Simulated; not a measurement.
System: rocksalt CaS, space group Fm-3m, 2 atoms in the primitive cell, in a cell relaxed beforehand; cubic a = 5.634 Å. Here the cell is stretched along z by ±0.5 %, with x and y held, and the atoms are carried along without relaxing. Method: PBEsol, all-electron LAPW, no spin polarisation, no spin-orbit coupling, 8×8×8 k mesh, fixed occupations.

Unstrained, the conduction levels that are followed lie 2.16 eV (X) and 5.11 eV (L) above the valence top at Γ.

### How will the band edges respond?

For each 1 % of strain: +30 meV at X [001], +24 meV at X [100]/[010] and −19 meV at L. For the X valleys E[001] − E[100] = Ξu (εzz − εxx), and the splitting is +6 meV for 1 %, so Ξu = 0.6 eV. The threefold valence top splits at 10 meV for each 1 % of strain; under tension the single level lies below the pair. With E(single) − E(pair) = 3b (εzz − εxx), b = −0.33 eV.

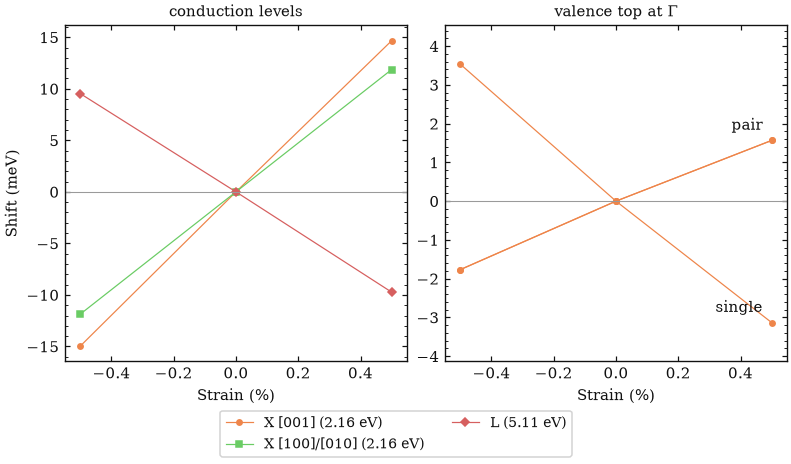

Shifts of the lowest conduction level at the points named, against the centre of the valence top at Γ (unstrained energies in the legend), and the splitting of that top about its centre. Directions are on the cubic axes. The lowest empty level at Γ is degenerate or close to the next one, and isn't followed.

LDA, GGA and most meta-GGA functionals understate gaps. Spin-orbit coupling, left out here, splits this threefold top even without strain.

Time and hardware: 3 timed runs behind this (inputs of 2 atoms) took 3.9 to 6.5 s of wall time each, on one thread of AMD EPYC 7B13 (Zen 3). Launch command: `dft run input.yaml --threads 1 --pin off --max-ram 3072MiB --backend cpu --events-out ev --progress --plain --runs-dir out`. The hosts were shared with other jobs. The program was a development build.
